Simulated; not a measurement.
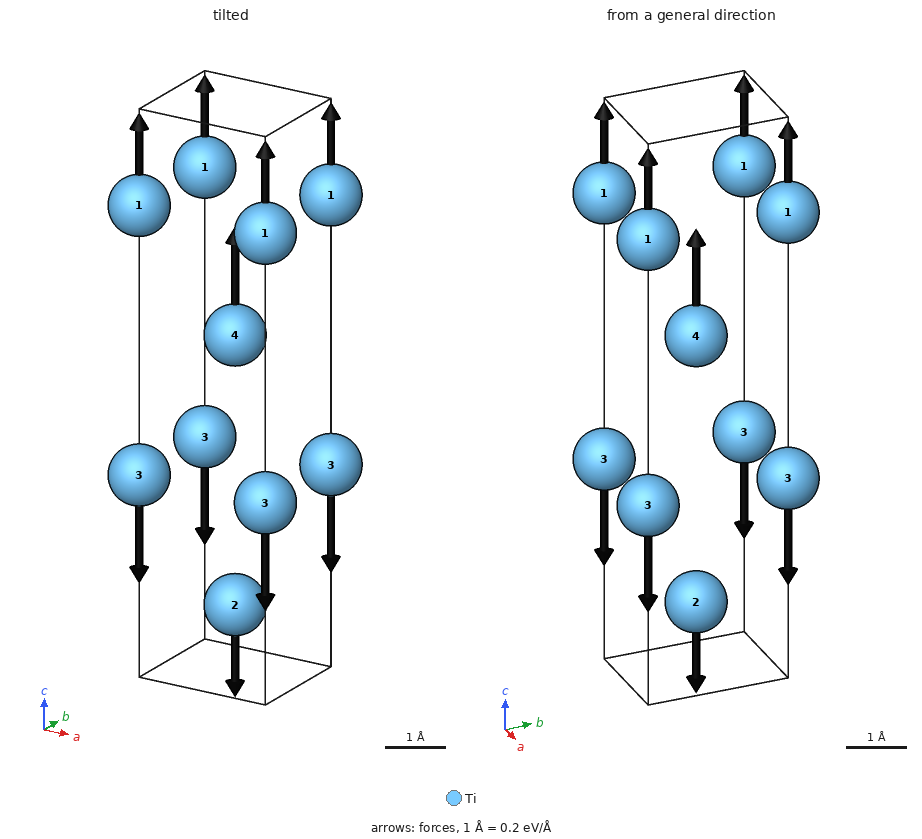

This spheres-only model is shown slightly off an axis and from a general direction. The frame is the simulation cell; atoms at its boundary are shown with their periodic copies. The arrows are the computed forces on the atoms.

System: Ti. The numbers come from DFT PBEsol, scalar-relativistic, plane waves, PAW, using plane waves up to 420 eV, a 17×17×5 k-point grid, Gaussian smearing of 0.15 eV, no spin polarisation.

> Are the atoms in equilibrium?

No. The atoms still feel forces of up to about 0.27 eV/Å, far above a usual threshold of 0.01 to 0.03 eV/Å.

> Find the atom with the largest force.

Ti3 and Ti4, about 0.27 eV/Å.

The model was built from a measured structure from the Crystallography Open Database. The crystal was then opened or pressed together across a cut. It was run through an electronic-structure code as a DFT input.

Time and hardware: the PBEsol single point behind this (4 atoms in its input) took 14 s on 2 threads of Arm Neoverse V1, with a peak memory of 0.62 GiB. The host was shared with other jobs. The program was a development build.
